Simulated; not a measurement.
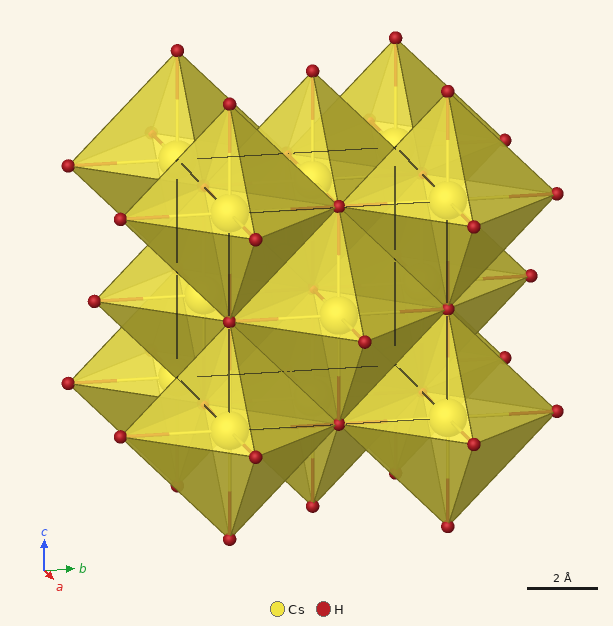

This polyhedral model is shown slightly off an axis. Thin lines show the conventional unit cell, with boundary atoms drawn in all their periodic places. A few atoms beyond the faces are included. Cell: a = 6.44 Å, b = 6.44 Å, c = 6.44 Å, α = 90.00°, β = 90.00°, γ = 90.00°.

The structure was taken from a structure as deposited in the Crystallography Open Database. Earlier steps of the study may have refined or changed the cell and positions. It was the input of a calculation with the program.

Give a description of the structure.

Answer. Its composition is CsH. It is face-centred cubic, space group Fm-3m (No. 225). It belongs to the family called rock salt (NaCl type). The cell comprises 4 formula units: 4 Cs, 4 H. The polyhedra are CsH6 octahedra; they share corners and edges. The Cs atoms are each bonded to six H in an octahedral arrangement at about 3.2 Å. The coordination shell of H holds six Cs in an octahedral arrangement at about 3.2 Å.

The numbers come from an electronic-structure code, DFT PBE, scalar-relativistic, plane waves, PAW, using a basis cut at 420 eV, k-points about 0.17 Å⁻¹ apart, Gaussian smearing of 0.05 eV, no spin polarisation.

Predict the gap.

Answer. A semiconductor at this level, with a gap of 2.36 eV, direct.

How are the electrons shared out in a Bader analysis?

Answer. Cs +0.74 e; H -0.74 e.

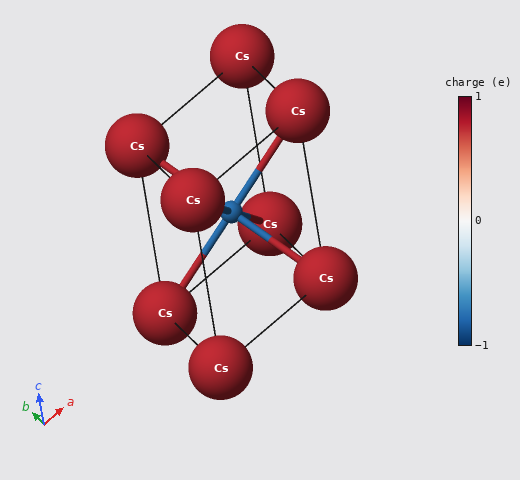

The atoms coloured by those charges. The run's cell of 2 atoms is drawn, so axes and origin can differ from the first picture.

Has the structure come to rest?

Answer. Yes. All forces vanish to within 0.01 eV/Å. The pressure is 0.0 GPa, close to zero.

Cost: the PBE single point behind this (2 atoms in its input) took 6.7 s of wall time on 2 threads of Arm Neoverse V2, with a peak memory of 0.34 GiB. Launch command: `dft run input.yaml --threads 2 --pin off --max-ram 2662MiB --backend cpu --events-out ev --progress --plain --runs-dir out`. The host was shared, so the time is rough. The program was a development build.
